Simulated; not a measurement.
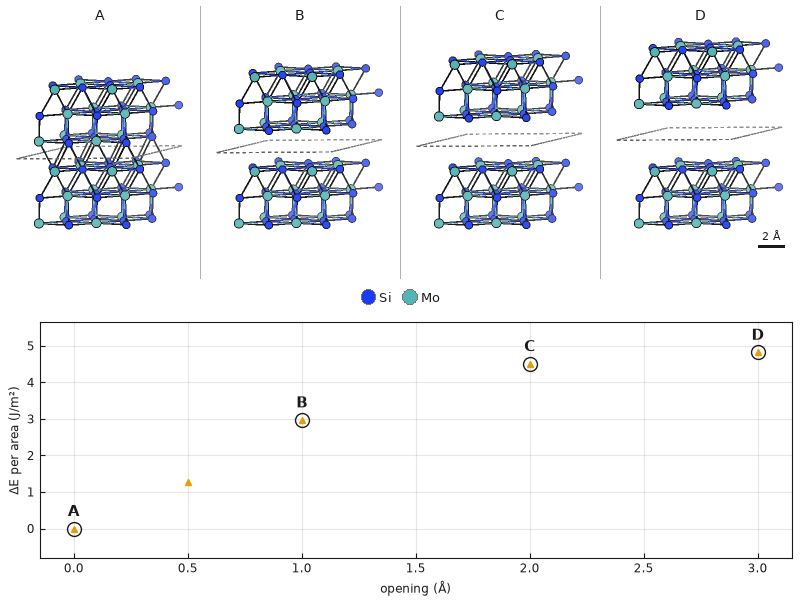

Crystalline Si₂Mo (P6_222): the crystal is pulled apart rigidly along the normal of the (0 0 1) plane of the conventional cell, at a cut between a plane of Mo/Si below and one of Mo/Si above, 2.19 Å apart. One cut stands in each cell, which starts 13.1 Å high; nothing is relaxed, and the dashed outline marks the cut. The lettered frames are marked on the plot. The picture is a ball-and-stick view of the layers on both sides of the cut, seen from the side, nearly along the cut plane.

Level of theory: DFT PBEsol, scalar-relativistic, plane waves, PAW. Set-up: plane-wave cutoff 420 eV; k-point mesh 10 × 10 × 3; occupations gaussian; smearing width 0.15 eV; no spin polarisation. Energies (free energies at the smearing named) are counted from the relaxed crystal.

Describe the profile.

At the widest opening, 3.00 Å, the energy has risen by 4.826 J/m², and it is still rising, so the work of separation is somewhat larger. The steepest rise lies between 0.50 Å and 1.00 Å, with a mean traction of about 34 GPa.

Run times: 5 of the runs behind this (PBEsol single point; inputs of 18 atoms) took 39 s to 1.7 min of wall time each (median 66 s), on 2 threads of Arm Neoverse V1. The hosts were shared, and the program was a development build.
